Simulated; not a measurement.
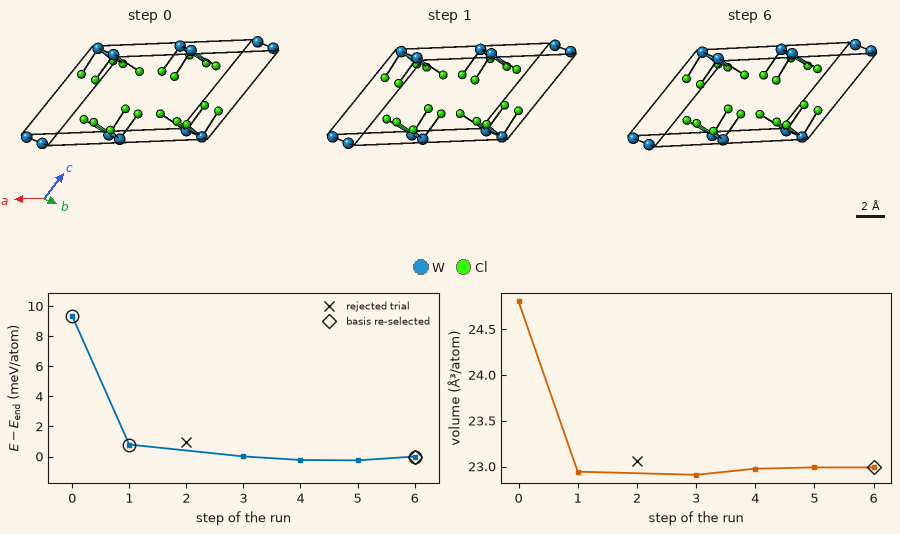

Frames of a relaxation of solid WCl₄ (built on the database structure type), marked on the history of the run. Style: ball-and-stick. Shown: the conventional cell (2 times the calculation's cell), from a free direction. Lengths and directions refer to the drawn axes.

Computed with an electronic-structure code, DFT, r2SCAN+rVV10, plane waves, PAW.

Input file:
```yaml
crystal:
  lattice:
    - [6.1210336617, -3.2011657377, -0.0131491989]
    - [6.1210336617, 3.2011657377, -0.0131491989]
    - [-5.4568458824, 0.0, 6.3409458706]
  atoms:
    - { symbol: W, position: [0.7940249473, 0.2059750527, 0.0] }
    - { symbol: W, position: [0.2059750527, 0.7940249473, 0.0] }
    - { symbol: Cl, position: [0.3252446494, 0.3252446494, 0.8490275451] }
    - { symbol: Cl, position: [0.7904927456, 0.7904927456, 0.819090222] }
    - { symbol: Cl, position: [0.7413952794, 0.2170566689, 0.7092917959] }
    - { symbol: Cl, position: [0.2170566689, 0.7413952794, 0.7092917959] }
    - { symbol: Cl, position: [0.7829433311, 0.2586047206, 0.2907082041] }
    - { symbol: Cl, position: [0.2586047206, 0.7829433311, 0.2907082041] }
    - { symbol: Cl, position: [0.2095072544, 0.2095072544, 0.180909778] }
    - { symbol: Cl, position: [0.6747553506, 0.6747553506, 0.1509724549] }
kpoints:
  mp_grid: { grid: [4, 4, 4] }
hamiltonian:
  xc: r2scan
  dispersion: rvv10
scf:
  occupations: { method: fermi_dirac, width: 0.03 }
relax:
  f_tol: 0.01
  cell: {}
  max_steps: 120
```

Command:
```bash
dft run input.yaml --threads 4 --pin off --max-ram 4608MiB --backend cpu --events-out ev --progress --plain --runs-dir out
```

> What happens along the run?

The largest moves relative to the cell, 0.12 Å, are those of Cl4 and Cl9. Cl9 goes along [3 0 1]. Largest moves by element: Cl 0.12 Å, W 0.01 Å. The drawn cell changes as follows: a 12.242 → 11.733 Å (−4.2 %), b 6.402 → 6.435 Å (+0.5 %), c 8.366 → 8.107 Å (−3.1 %), β 130.8° → 131.3°; the volume changes by −7.3 %. Among the contacts that change: W1–Cl10 2.486 → 2.510 Å, W1–W2 2.637 → 2.625 Å, W1–Cl5 2.283 → 2.291 Å, W1–Cl4 2.352 → 2.358 Å. The space group stays C2/m (No. 12). The energy falls by 9.4 meV per atom in 4 accepted moves (6 points after the start). Largest force component: 0.28 eV/Å at the start, 0.0035 eV/Å at the end. The pressure goes from 0.50 to 0.00 GPa. The line search rejected the trial step at point 2 of the run, counted from 0. The SCF was repeated once at an unchanged geometry on a basis and grid sized afresh for the cell, which shifted the energy by 0.3 meV per atom at most. Cost: 2.2 min on 4 threads of Arm Neoverse V1 (shared host), peak memory 1.9 GiB. Energy changes below include the shifts from bases selected anew. From step 0 to 1: Cl atoms move most (0.10 Å), volume −7.5 %, energy −8.6 meV per atom. From step 1 to 6: Cl atoms move most (0.06 Å), volume +0.2 %, energy −0.8 meV per atom.
